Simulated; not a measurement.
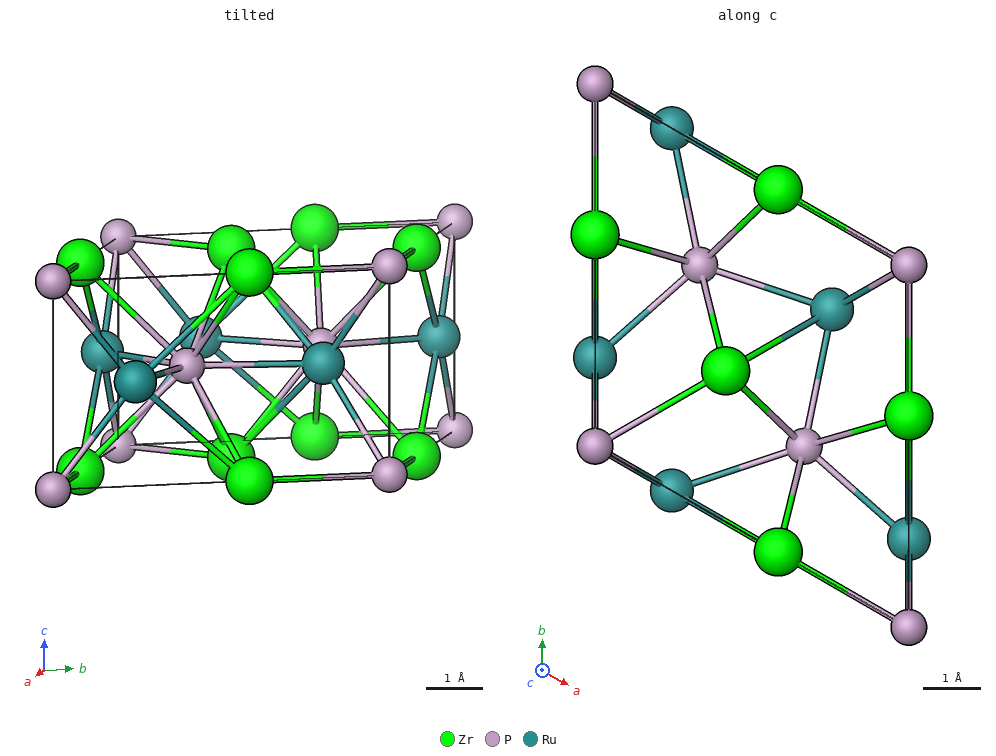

View slightly off an axis and along the c axis, drawn as a ball-and-stick model. The conventional unit cell is drawn as a box.

Treated as bonds: P–Ru up to 3.13 Å, P–Zr up to 3.42 Å, Ru–Zr up to 2.95 Å (cut-off distances).

Read off the composition.

Answer. ZrPRu. The cell holds 3 Zr, 3 P, 3 Ru, counting shared atoms by their share.

Identify the Bravais lattice.

Answer. Primitive hexagonal.

Determine the space group.

Answer. P-62m (No. 189), with Zr on 3f, P on 2d, P on 1a and Ru on 3g.

Starting structure: a structure listed in the Materials Project. The atoms were relaxed in a fixed cell with DFT r2SCAN, scalar-relativistic, plane waves, PAW.

Time and hardware: the r2SCAN relaxation behind this took 3.2 min on 2 threads of Intel Xeon at 2.5 GHz (Skylake/Cascade Lake). Shared host; development build.
